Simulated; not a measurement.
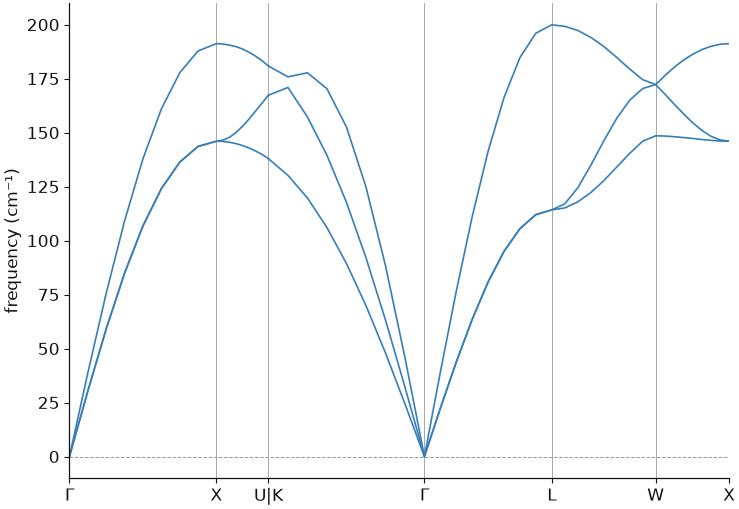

The figure shows the phonon dispersion along Γ–X–U|K–Γ–L–W–X for Ir, space group Fm-3m (No. 225). Imaginary frequencies are drawn as negative.

Starting cell:
```
CELL_PARAMETERS angstrom
0.00000 1.91613 1.91613
1.91613 0.00000 1.91613
1.91613 1.91613 0.00000
ATOMIC_POSITIONS crystal
Ir 0.00000 0.00000 0.00000
```

Method: harmonic phonon frequencies at points of high symmetry, interpolated from the force constants of a q mesh with the long-range term in polar insulators, imaginary frequencies are negative; plane waves with PAW datasets, Γ-centred k mesh. Level: PBEsol, no spin polarisation.

- wave cutoff: 420 eV
- k mesh: 20×20×20
- occupations: Fermi–Dirac
- smearing width: 0.15 eV
- pressure: 0 GPa
- phonon method: linear response
- q mesh: 2×2×2

This calculation gives: highest frequency on the path 199.9 cm⁻¹ and lowest frequency at U 137.9 cm⁻¹.

Now the cell is compressed by 2.0 % in volume, to 13.79 Å³/atom. What happens?

The highest frequency on the path rises from 199.9 to 212.0 cm⁻¹ (+6.1 %) and the lowest frequency at U rises from 137.9 to 144.7 cm⁻¹ (+4.9 %). The shift of the highest frequency on the path amounts to a Grüneisen parameter of 2.91.

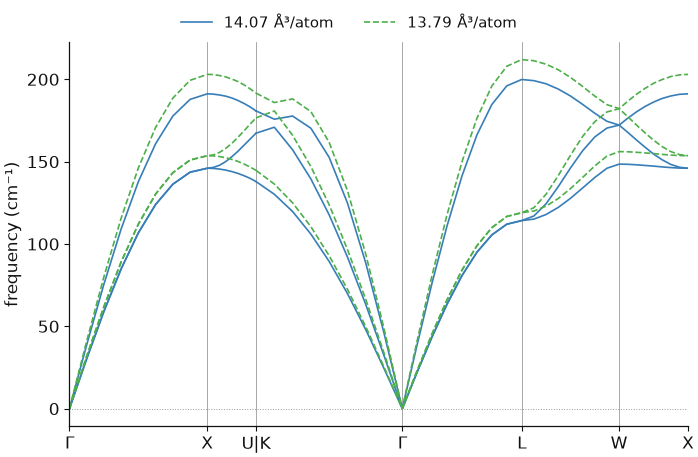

The two results together.

For both, limits of the calculation: metal sensitive to the k mesh.

Time and hardware: of two timed runs behind this (PBEsol phonon), the shorter took 42 s of wall time and the longer 47 s, on one thread of Intel Xeon 6975P-C (Granite Rapids). Launch command: `dft run input.yaml --threads 1 --pin off --max-ram 3072MiB --backend cpu --events-out ev --progress --plain --runs-dir out`. The hosts were shared, so the times are rough. The program was a development build.
